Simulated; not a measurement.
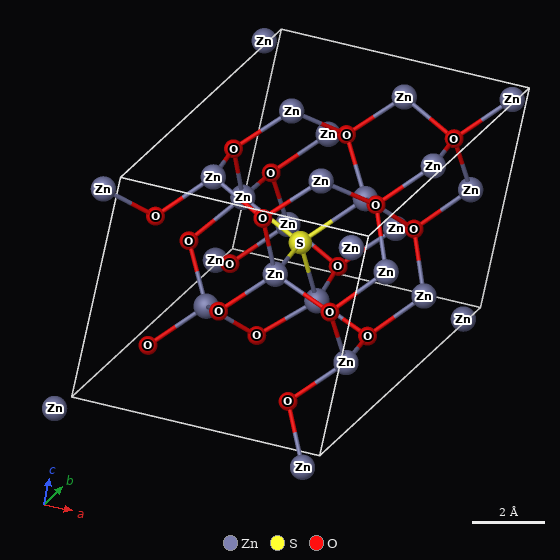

The image is a ball-and-stick drawing of a crystal, viewed from a general direction. The parallelepiped is the supercell. The host is ZnO, in a cell of 36 sites, and the cell is neutral.

Where does the cell differ from the host, and how?

Sulfur on an oxygen site (a substitutional impurity). It is bonded to four Zn in a tetrahedral arrangement at about 2.2 Å.

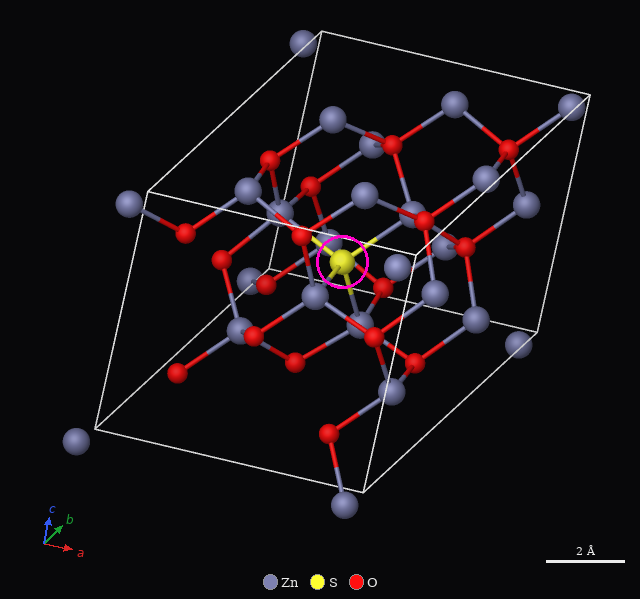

The same cell with a ring at the defect's site.

The atoms were relaxed in the host's cell with the program, DFT PBEsol, scalar-relativistic, plane waves, PAW.

Run time: the PBEsol relaxation behind this (36 atoms in its input) took 27 s of wall time on 8 threads of Arm Neoverse V1, with a peak memory of 1.2 GiB. The machine was shared with other jobs. The program was a development build.
